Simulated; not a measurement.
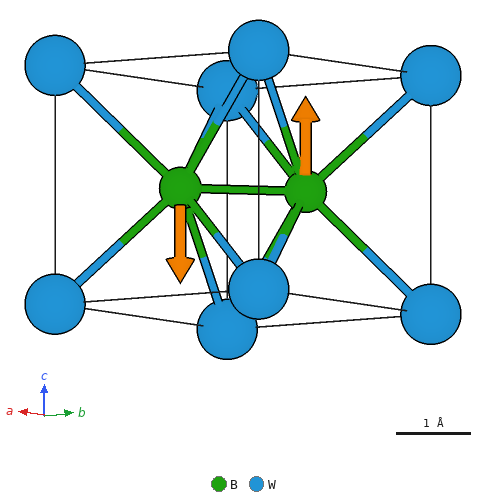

One vibrational mode of solid B2W at the zone centre. Displacements are drawn as orange arrows; their common scale and sign are arbitrary. The picture is a ball-and-stick view of the cell of the calculation, seen from a free direction.

Theory: DFT LDA, scalar-relativistic, plane waves, PAW. (plane-wave cutoff 420 eV; k-point mesh 18 × 18 × 12; occupations fermi dirac; smearing width 0.15 eV; no spin polarisation)

The frequencies depend somewhat on the k-mesh and the smearing.

### Describe the mode and give its frequency.

This is the B₁g mode at 522 cm⁻¹, optical level 3 of 4, counted from below, silent by symmetry (neither infrared- nor Raman-active). The W atoms stay at rest; all motion is along c; atoms of one kind move against one another, with no net shift of their sublattice.

Time and hardware: a run of the LDA phonon calculation behind this took 90 s on one thread of Arm Neoverse V1, with a peak memory of 0.97 GiB. The host was shared, and the program was a development build.
